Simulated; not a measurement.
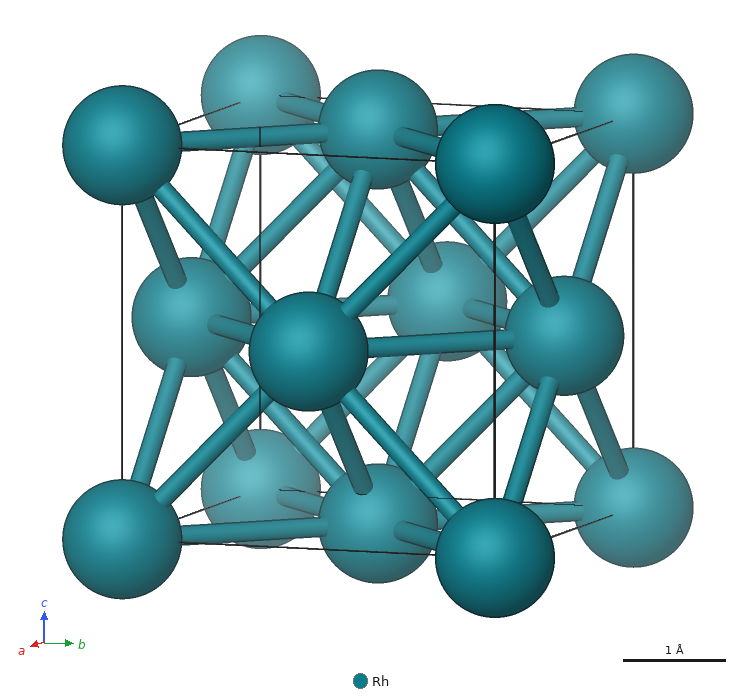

Ball-and-stick representation of a periodic structure, projected slightly off an axis. The conventional unit cell is outlined; an atom on or near a face, edge or corner is repeated at each equivalent position.

Size of the cell: a = 3.898 Å, b = 3.898 Å, c = 3.898 Å, α = 90.00°, β = 90.00°, γ = 90.00°.

Bonds shown: Rh–Rh up to 3.09 Å (cut-off distances).

How many atoms make up the cell?

Answer. 4 (rhodium), counting shared atoms by their share.

Identify the Bravais lattice.

Answer. Face-centred cubic.

Identify the structure type.

Answer. Face-centred cubic (Cu type).

Is the bonded network molecular, chain-like, layered or three-dimensional?

Answer. The bonds build a three-dimensional framework.

Its origin is a structure as deposited in the Crystallography Open Database. The cell was then strained or its atoms displaced on purpose. An electronic-structure calculation with the program was run on it.

At this level of theory the cell isn't at rest (stretched, at -27 GPa), so its distances can differ from those at equilibrium, the more so the softer the solid.

Time and hardware: the LDA single point behind this took 7.5 s (wall time) on one thread of AMD EPYC (Zen 3), with a peak memory of 0.35 GiB. The command was `dft run input.yaml --threads 1 --pin off --max-ram 2560MiB --backend cpu --events-out ev --progress --plain --runs-dir out`. The host was shared, and the program was a development build.
